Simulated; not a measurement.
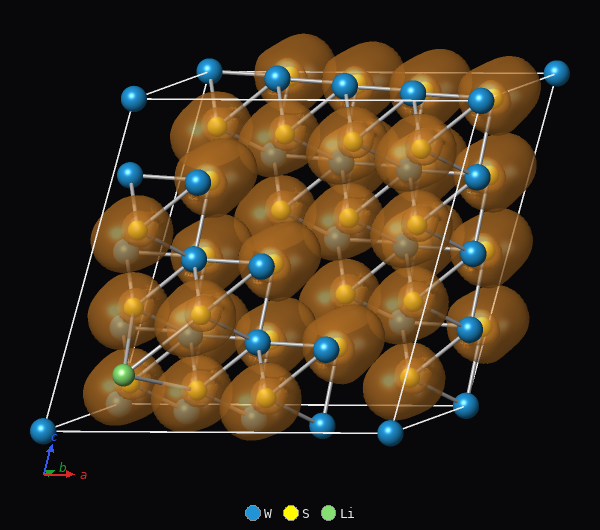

The picture shows: LiW$_{16}$S$_{32}$ (cell with a defect). Isosurface of the electron localisation function at 0.7 (orange), seen at an oblique angle. Only the valence region is drawn (cores and ρ < 0.01 e/Å³ removed). Sticks mark near contacts.

Spin-polarised.

The calculation used an electronic-structure code, DFT PBE, scalar-relativistic, plane waves, PAW.

Core electrons are frozen (PAW), and the valence fields are smoothed inside the atomic spheres.

The calculation's input:

```
crystal:
  lattice:
    - [0.0, 7.3617871071, -7.4744493696]
    - [6.375494652, -3.6808935536, -7.4744493696]
    - [-6.375494652, -3.6808935536, -7.4744493696]
  atoms:
    - { symbol: W, position: [0.9993225509, 0.2493225509, 0.7493225509] }
    - { symbol: W, position: [0.2493225509, 0.9993225509, 0.7493225509] }
    - { symbol: W, position: [0.4993225509, 0.7493225509, 0.7493225509] }
    - { symbol: W, position: [0.9993225509, 0.4993225509, 0.4993225509] }
    - { symbol: W, position: [0.7493225509, 0.4993225509, 0.7493225509] }
    - { symbol: W, position: [0.2493225509, 0.2493225509, 0.4993225509] }
    - { symbol: W, position: [0.4993225509, 0.9993225509, 0.4993225509] }
    - { symbol: W, position: [0.9993225509, 0.7493225509, 0.2493225509] }
    - { symbol: W, position: [0.7493225509, 0.7493225509, 0.4993225509] }
    - { symbol: W, position: [0.2493225509, 0.4993225509, 0.2493225509] }
    - { symbol: W, position: [0.4993225509, 0.2493225509, 0.2493225509] }
    - { symbol: W, position: [0.9993225509, 0.9993225509, 0.9993225509] }
    - { symbol: W, position: [0.7493225509, 0.9993225509, 0.2493225509] }
    - { symbol: W, position: [0.2493225509, 0.7493225509, 0.9993225509] }
    - { symbol: W, position: [0.4993225509, 0.4993225509, 0.9993225509] }
    - { symbol: W, position: [0.7493225509, 0.2493225509, 0.9993225509] }
    - { symbol: S, position: [0.5959257297, 0.8459257297, 0.3459257297] }
    - { symbol: S, position: [0.8459257297, 0.5959257297, 0.3459257297] }
    - { symbol: S, position: [0.0959257297, 0.3459257297, 0.3459257297], spin: 0.143 }
    - { symbol: S, position: [0.5959257297, 0.0959257297, 0.0959257297] }
    - { symbol: S, position: [0.3459257297, 0.0959257297, 0.3459257297], spin: 0.143 }
    - { symbol: S, position: [0.8459257297, 0.8459257297, 0.0959257297] }
    - { symbol: S, position: [0.0959257297, 0.5959257297, 0.0959257297] }
    - { symbol: S, position: [0.5959257297, 0.3459257297, 0.8459257297] }
    - { symbol: S, position: [0.3459257297, 0.3459257297, 0.0959257297], spin: 0.143 }
    - { symbol: S, position: [0.8459257297, 0.0959257297, 0.8459257297] }
    - { symbol: S, position: [0.0959257297, 0.8459257297, 0.8459257297] }
    - { symbol: S, position: [0.5959257297, 0.5959257297, 0.5959257297] }
    - { symbol: S, position: [0.3459257297, 0.5959257297, 0.8459257297] }
    - { symbol: S, position: [0.8459257297, 0.3459257297, 0.5959257297] }
    - { symbol: S, position: [0.0959257297, 0.0959257297, 0.5959257297] }
    - { symbol: S, position: [0.3459257297, 0.8459257297, 0.5959257297] }
    - { symbol: S, position: [0.7360517194, 0.9860517194, 0.4860517194] }
    - { symbol: S, position: [0.9860517194, 0.7360517194, 0.4860517194] }
    - { symbol: S, position: [0.2360517194, 0.4860517194, 0.4860517194] }
    - { symbol: S, position: [0.7360517194, 0.2360517194, 0.2360517194] }
    - { symbol: S, position: [0.4860517194, 0.2360517194, 0.4860517194] }
    - { symbol: S, position: [0.9860517194, 0.9860517194, 0.2360517194], spin: 0.143 }
    - { symbol: S, position: [0.2360517194, 0.7360517194, 0.2360517194] }
    - { symbol: S, position: [0.7360517194, 0.4860517194, 0.9860517194] }
    - { symbol: S, position: [0.4860517194, 0.4860517194, 0.2360517194] }
    - { symbol: S, position: [0.9860517194, 0.2360517194, 0.9860517194], spin: 0.143 }
    - { symbol: S, position: [0.2360517194, 0.9860517194, 0.9860517194], spin: 0.143 }
    - { symbol: S, position: [0.7360517194, 0.7360517194, 0.7360517194] }
    - { symbol: S, position: [0.4860517194, 0.7360517194, 0.9860517194] }
    - { symbol: S, position: [0.9860517194, 0.4860517194, 0.7360517194] }
    - { symbol: S, position: [0.2360517194, 0.2360517194, 0.7360517194] }
    - { symbol: S, position: [0.4860517194, 0.9860517194, 0.7360517194] }
    - { symbol: Li, position: [0.1640625, 0.1640625, 0.171875], spin: 0.143 }
  host:
    lattice:
      - [1.593873663, 0.9202233884, 7.4744493696]
      - [-1.593873663, 0.9202233884, 7.4744493696]
      - [0.0, -1.8404467768, 7.4744493696]
    atoms:
      - { symbol: W, position: [0.0006774491, 0.0006774491, 0.0006774491] }
      - { symbol: S, position: [0.4040742703, 0.4040742703, 0.4040742703] }
      - { symbol: S, position: [0.2639482806, 0.2639482806, 0.2639482806] }
basis:
  ecutwfc: 420
  xc_grid: 2
kpoints:
  mp_grid: { grid: [2, 2, 2], shift: [0.5, 0.5, 0.5] }
hamiltonian:
  xc: pbe
scf:
  occupations: { method: gaussian, width: 0.01 }
output:
  forces: true
  stress: false
  eigenvalues: true
  populations: true
  charged_corrections:
    defect_position: [0.1640625, 0.1640625, 0.171875]
    epsilon: [[11.5894, 0.0, 0.0], [0.0, 11.5894, 0.0], [0.0, 0.0, 3.2073]]
  write_density: true
  write_potential: true
  elf: true
  volumetric_format: npy
magnetization:
  spin_polarized: true
relax:
  adjacent_minimum: "off"
  f_tol: 0.025
  max_steps: 45
```

Launched as:

```sh
dft run input.yaml --threads 4 --pin off --max-ram 6144MiB --backend cpu --events-out ev --progress --plain --runs-dir out
```

The fields are those of the relaxed geometry.

Identify the bonds, lone pairs and shells in this picture.

At this value the surface marks out 32 regions wrapped around S (the valence shell of each), counted in one cell of 49 atoms. Any copies at cell faces, edges or corners count once.

Values along some short contacts:
W–S (2.42 Å): the ELF peaks at about 0.85 in the valence shell of S, 0.8 Å from its nucleus, and is about 0.50 at the midpoint. Li–S (2.67 Å): the ELF peaks at about 0.90 in the valence shell of S, 0.8 Å from its nucleus, and is about 0.75 at the midpoint.

Metal or insulator at this level of theory?

It is gapless in this calculation (a metal or semimetal).
